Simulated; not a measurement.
**Two runs on HfO2**

System: HfO2 (Pca2₁, 12 atoms in the cell).
Method of run A: DFT, PBE, plane waves, PAW, Ueff = 1 eV on Hf d, no spin polarisation.

The structure derives from a Materials Project entry. Text and figures count atoms from 1; the logs count them from 0 in places.

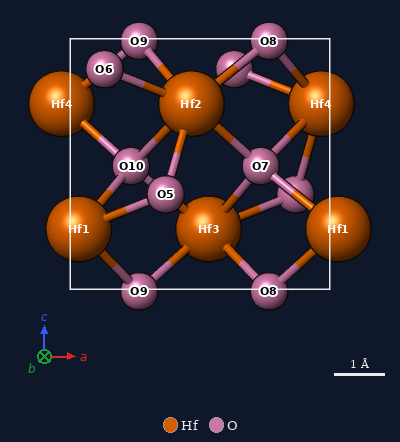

Figure 1. The structure (ball-and-stick view of the cell of the calculation, along the b axis; atoms are numbered from 1 in the order of the input). An atom can appear more than once, as a periodic image. Near neighbours in the periodic cell (some may lie outside the picture): Hf has 7 O at 2.02 to 2.23 Å; O has 3 Hf at 2.02 to 2.13 Å; O has 4 Hf at 2.11 to 2.23 Å.

## Input file, run A
```yaml
crystal:
  lattice:
    - [5.21946336, 0.0, 0.0]
    - [0.0, 5.00476369, 0.0]
    - [0.0, 0.0, 5.03268505]
  atoms:
    - { symbol: Hf, position: [0.033006, 0.26747918, 0.24144035] }
    - { symbol: Hf, position: [0.466994, 0.26747918, 0.74144035] }
    - { symbol: Hf, position: [0.533006, 0.73252082, 0.24144035] }
    - { symbol: Hf, position: [0.966994, 0.73252082, 0.74144035] }
    - { symbol: O, position: [0.36787255, 0.0713546, 0.37926726] }
    - { symbol: O, position: [0.13212745, 0.0713546, 0.87926726] }
    - { symbol: O, position: [0.73394852, 0.46011695, 0.49229239] }
    - { symbol: O, position: [0.76605148, 0.46011695, 0.99229239] }
    - { symbol: O, position: [0.26605148, 0.53988305, 0.99229239] }
    - { symbol: O, position: [0.23394852, 0.53988305, 0.49229239] }
    - { symbol: O, position: [0.86787255, 0.9286454, 0.37926726] }
    - { symbol: O, position: [0.63212745, 0.9286454, 0.87926726] }
  symmetry: { detect: false }
basis:
  ecutwfc: 420
  ecutrho_ratio: 6
kpoints:
  mp_grid: { grid: [6, 6, 6] }
hamiltonian:
  xc: pbe
  hubbard: { sites: [{ species: Hf, l: d, u_eff: 1.0 }], double_counting: amf }
scf:
  occupations: { method: gaussian, width: 0.02 }
output:
  forces: true
  eigenvalues: true
  stress: true
```

Command:
```bash
dft run input.yaml --threads 4 --pin off --max-ram 10240MiB --backend cpu --events-out ev --progress --plain --runs-dir out
```

Hardware: 4 threads of AMD EPYC (Zen 3), 189 GiB of memory available, shared host.

## Output, shortened to warnings, some set-up lines, iterations and results (run A)
```
Basis set: ecut = 420 eV, 2577 PW (Γ), exchange–correlation on 90×90×90 points (8 copies of the dense FFT grid, shifted against one another)
Symmetry: 1 space group operations
k-points: 112 of 216 (time reversal used)
Initial density: superposition of atomic densities (chi_scale 0.1, normalization cell, long waves of neutral atoms under a Hubbard term (reshape's long-wave potential 0.01 eV rms, cloud 2.41 Å wide))
[...]
SCF iter   1: F=—  HF=-67448.355939 eV  |F-HF|=—  |Δ(HF+E_count)|=         —  Δρ=8.29e-2  dr2=7.35e0  ethr=3.10e-3  ⟨swp⟩=5.7  Hψ=29756  notcnv=0  defer=260
SCF iter   2: F=—  HF=-67446.780490 eV  |F-HF|=—  |Δ(HF+E_count)|=    1.58e0  Δρ=4.11e-2  dr2=1.96e0  ethr=3.10e-3  ⟨swp⟩=2.0  Hψ=20161  notcnv=0  defer=1031
SCF iter   3: F=—  HF=-67446.400339 eV  |F-HF|=—  |Δ(HF+E_count)|=   3.80e-1  Δρ=2.14e-2  dr2=5.38e-1  ethr=1.29e-3  ⟨swp⟩=2.0  Hψ=16710  notcnv=0  defer=1031
SCF iter   4: F=—  HF=-67446.255530 eV  |F-HF|=—  |Δ(HF+E_count)|=   1.45e-1  Δρ=7.27e-3  dr2=4.57e-2  ethr=3.54e-4  ⟨swp⟩=2.7  Hψ=18819  notcnv=0  defer=1031
SCF iter   5: F=—  HF=-67446.287117 eV  |F-HF|=—  |Δ(HF+E_count)|=   3.16e-2  Δρ=3.26e-3  dr2=1.32e-2  ethr=3.01e-5  ⟨swp⟩=2.1  Hψ=16956  notcnv=0  defer=1031
SCF iter   6: F=—  HF=-67446.282648 eV  |F-HF|=—  |Δ(HF+E_count)|=   4.47e-3  Δρ=7.03e-4  dr2=4.53e-4  ethr=8.71e-6  ⟨swp⟩=2.0  Hψ=18546  notcnv=0  defer=1031
SCF iter   7: F=—  HF=-67446.283859 eV  |F-HF|=—  |Δ(HF+E_count)|=   1.21e-3  Δρ=3.74e-4  dr2=1.63e-4  ethr=2.98e-7  ⟨swp⟩=2.1  Hψ=17922  notcnv=0  defer=1025
SCF iter   8: F=—  HF=-67446.284022 eV  |F-HF|=—  |Δ(HF+E_count)|=   1.63e-4  Δρ=7.66e-5  dr2=6.36e-6  ethr=1.07e-7  ⟨swp⟩=2.0  Hψ=17791  notcnv=0  defer=1025
SCF iter   9: F=—  HF=-67446.284017 eV  |F-HF|=—  |Δ(HF+E_count)|=   5.03e-6  Δρ=7.07e-5  dr2=5.19e-6  ethr=4.18e-9  ⟨swp⟩=2.0  Hψ=18687  notcnv=0  defer=1025
SCF iter  10: F=—  HF=-67446.284017 eV  |F-HF|=—  |Δ(HF+E_count)|=   8.64e-7  Δρ=1.39e-5  dr2=1.57e-7  ethr=3.42e-9  ⟨swp⟩=2.0  Hψ=15999  notcnv=0  defer=1025
SCF iter  11: F=-67446.284017 eV  HF=-67446.284017 eV  |F-HF|=3.03e-9  |Δ(HF+E_count)|=   1.88e-7  Δρ=3.05e-6  dr2=1.02e-8  ethr=6.58e-11  ⟨swp⟩=11.0  Hψ=45646  notcnv=0
SCF 1 converged in 11 iterations: F = -67446.284017 eV  dr2 = 1.02e-8
SCF converged after 11 iterations
Free energy (F): -67446.284017 eV
Harris-Foulkes:  -67446.284017 eV  (|F-HF|=3.03e-9)
Internal energy: -67446.284017 eV  (E = F + TS)
E sigma→0 (E₀):  -67446.284017 eV
Fermi energy:    17.499911 eV
--- Per-component energies (eV) ---
  E_band       = 178.778842
  E_kinetic    = 3097.939929
  E_local      = -23356.636171  (includes V_loc(G=0)·N_el)
  E_nonlocal   = -4586.477027
  E_hartree    = 10718.326383
  E_xc         = -1793.927076
  E_vxc        = -1822.968929  (∫ρ·V_xc dr)
  E_hubbard    = -0.040140  (on-site DFT+U / exact-exchange correction)
  E_vhub       = -0.080280  (the Hubbard potential's part of the band-sum identity)
  E_paw        = -28975.880007  (= ΣΔE_a)
  E_vpaw       = 5410.345355  (= ΣTr[D̂ρ^β])
  E_aug_tail   = 0.004328  (compensation charges beyond the density's cutoff)
  E_ewald      = -22549.594236
  E_smearing   = -0.000000  (= −TS)
  E_closure    = 0.000000  (closes the sum)
  Σ components = -67446.284017   (vs F -67446.284017, Δ=0.00e0)
DFT+U double counting: amf (around mean field; hamiltonian.hubbard.double_counting)
--- Forces (eV/Å), atoms counted from 1 ---
  atom   1  Hf    -0.04739790     0.02369967     0.07443958
  atom   2  Hf     0.04740603     0.02369570     0.07443286
  atom   3  Hf    -0.04740638    -0.02369781     0.07443190
  atom   4  Hf     0.04739824    -0.02370114     0.07443959
  atom   5  O      0.02502740     0.03778290    -0.00425384
  atom   6  O     -0.02503757     0.03777210    -0.00424998
  atom   7  O      0.03992943    -0.07821008    -0.07019167
  atom   8  O     -0.03991886    -0.07821071    -0.07018995
  atom   9  O     -0.03992934     0.07820828    -0.07019207
  atom  10  O      0.03991890     0.07820865    -0.07019086
  atom  11  O      0.02503924    -0.03776890    -0.00425199
  atom  12  O     -0.02502922    -0.03778032    -0.00425511
  max |Σ_I F_I| component: 3.15e-5 eV/Å
--- Stress (GPa, compression-positive) ---
        9.808744       0.000022       0.000000
        0.000022       9.941208       0.000003
        0.000000       0.000003       9.498807
  P = ⅓ Tr σ = 9.7496 GPa (97.496 kbar)
Occupation matrices written to [file]
```

The input of run B differs as follows (lines with − go, lines with + come):
```diff
-  symmetry: { detect: false }
-  ecutrho_ratio: 6
-  hubbard: { sites: [{ species: Hf, l: d, u_eff: 1.0 }], double_counting: amf }
+  populations: true
```

How does run B compare with run A?

The total energies belong to different models, so their difference says nothing on which is more stable or more accurate. The gap on the mesh goes from 4.52 to 4.48 eV. The SCF takes 8 iterations against 11. The irreducible k-points go from 112 to 64. On the same kind of shared host run B took about 0.39 times as long. The two runs start from different initial densities, which also moves the count.

## Output, shortened to warnings, some set-up lines, iterations and results (run B)
```
Basis set: ecut = 420 eV, 2577 PW (Γ), exchange–correlation on 72×72×72 points (8 copies of the dense FFT grid, shifted against one another)
Symmetry: 4 space group operations
k-points: 64 of 216 (time reversal used)
Initial density: superposition of atomic densities (neutral atoms: chi_scale 0, normalization atom), corrected by the library's trained network
[...]
SCF iter   1: F=—  HF=-67446.244024 eV  |F-HF|=—  |Δ(HF+E_count)|=         —  Δρ=3.55e-3  dr2=1.16e-2  ethr=1.77e-3  ⟨swp⟩=6.0  Hψ=18043  notcnv=0  defer=233
SCF iter   2: F=—  HF=-67446.243897 eV  |F-HF|=—  |Δ(HF+E_count)|=   1.27e-4  Δρ=1.68e-3  dr2=1.50e-3  ethr=7.65e-6  ⟨swp⟩=2.0  Hψ=11044  notcnv=0  defer=604
SCF iter   3: F=—  HF=-67446.244463 eV  |F-HF|=—  |Δ(HF+E_count)|=   5.66e-4  Δρ=7.84e-4  dr2=4.71e-4  ethr=9.86e-7  ⟨swp⟩=2.1  Hψ=7088  notcnv=0  defer=604
SCF iter   4: F=—  HF=-67446.244713 eV  |F-HF|=—  |Δ(HF+E_count)|=   2.51e-4  Δρ=1.37e-4  dr2=2.80e-5  ethr=3.10e-7  ⟨swp⟩=2.0  Hψ=9157  notcnv=0  defer=604
SCF iter   5: F=—  HF=-67446.244974 eV  |F-HF|=—  |Δ(HF+E_count)|=   2.61e-4  Δρ=8.50e-5  dr2=7.62e-6  ethr=1.84e-8  ⟨swp⟩=2.0  Hψ=10142  notcnv=0  defer=604
SCF iter   6: F=—  HF=-67446.244972 eV  |F-HF|=—  |Δ(HF+E_count)|=   1.73e-6  Δρ=3.28e-5  dr2=1.44e-6  ethr=5.01e-9  ⟨swp⟩=2.0  Hψ=8407  notcnv=0  defer=604
SCF iter   7: F=—  HF=-67446.244973 eV  |F-HF|=—  |Δ(HF+E_count)|=   4.40e-7  Δρ=9.45e-6  dr2=1.19e-7  ethr=9.50e-10  ⟨swp⟩=2.0  Hψ=9124  notcnv=0  defer=604
SCF iter   8: F=-67446.244973 eV  HF=-67446.244973 eV  |F-HF|=6.40e-9  |Δ(HF+E_count)|=   1.73e-8  Δρ=3.16e-6  dr2=1.33e-8  ethr=6.58e-11  ⟨swp⟩=10.0  Hψ=24815  notcnv=0
SCF 1 converged in 8 iterations: F = -67446.244973 eV  dr2 = 1.33e-8
SCF converged after 8 iterations
Free energy (F): -67446.244973 eV
Harris-Foulkes:  -67446.244973 eV  (|F-HF|=6.40e-9)
Internal energy: -67446.244973 eV  (E = F + TS)
E sigma→0 (E₀):  -67446.244973 eV
Fermi energy:    17.480355 eV
--- Per-component energies (eV) ---
  E_band       = 178.533044
  E_kinetic    = 3097.858316
  E_local      = -23356.261353  (includes V_loc(G=0)·N_el)
  E_nonlocal   = -4586.468740
  E_hartree    = 10717.974174
  E_xc         = -1793.916314
  E_vxc        = -1822.955401  (∫ρ·V_xc dr)
  E_paw        = -28975.856669  (= ΣΔE_a)
  E_vpaw       = 5410.399215  (= ΣTr[D̂ρ^β])
  E_aug_tail   = 0.019849  (compensation charges beyond the density's cutoff)
  E_ewald      = -22549.594236
  E_smearing   = -0.000000  (= −TS)
  E_closure    = 0.000000  (closes the sum)
  Σ components = -67446.244973   (vs F -67446.244973, Δ=0.00e0)
--- Forces (eV/Å), atoms counted from 1 ---
  atom   1  Hf    -0.05242835     0.02692684     0.08951894
  atom   2  Hf     0.05242835     0.02692684     0.08951894
  atom   3  Hf    -0.05242835    -0.02692684     0.08951894
  atom   4  Hf     0.05242835    -0.02692684     0.08951894
  atom   5  O      0.02966948     0.03399488    -0.01110854
  atom   6  O     -0.02966948     0.03399488    -0.01110854
  atom   7  O      0.03443166    -0.07911802    -0.07840647
  atom   8  O     -0.03443166    -0.07911802    -0.07840647
  atom   9  O     -0.03443166     0.07911802    -0.07840647
  atom  10  O      0.03443166     0.07911802    -0.07840647
  atom  11  O      0.02966948    -0.03399488    -0.01110854
  atom  12  O     -0.02966948    -0.03399488    -0.01110854
  max |Σ_I F_I| component: 1.57e-5 eV/Å
--- Stress (GPa, compression-positive) ---
        9.830215       0.000000       0.000000
        0.000000       9.930077       0.000000
        0.000000       0.000000       9.510482
  P = ⅓ Tr σ = 9.7569 GPa (97.569 kbar)
--- Löwdin populations: 12 sites ---
  site symbol       q [e]
     0     Hf     24.5824
     1     Hf     24.5824
     2     Hf     24.5824
     3     Hf     24.5824
     4      O      6.6636
     5      O      6.6636
     6      O      6.6615
     7      O      6.6615
     8      O      6.6615
     9      O      6.6615
    10      O      6.6636
    11      O      6.6636
  spilling = 0.002433 (of n_electrons = 152.000000)
```

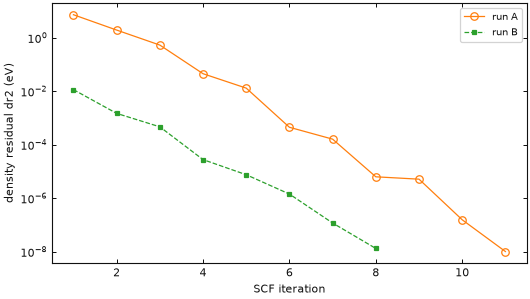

Figure 2. Convergence of the two runs: density residual dr2 against the SCF iteration. Run A takes 11 iterations in all, and run B takes 8.

## The two runs side by side

| quantity | run A | run B |
| --- | --- | --- |
| outcome | converged | converged |
| free energy per atom (eV) | −5620.5237 | −5620.5204 |
| gap on the mesh (eV) | 4.52 | 4.48 |
| pressure (GPa) | 9.75 | 9.76 |
| largest force (eV/Å) | 0.112 | 0.117 |
| SCF iterations | 11 | 8 |
| irreducible k-points | 112 | 64 |
| plane waves at Γ | 2577 | 2577 |
| wall time (shared host) | 2.6 min | 62 s |

For both runs: Spin–orbit coupling is left out, which matters for Hf. For run A: The cell is under a pressure of 9.7 GPa at this level, so it is not at its volume of zero pressure. For run B: The cell is under a pressure of 9.8 GPa at this level, so it is not at its volume of zero pressure.
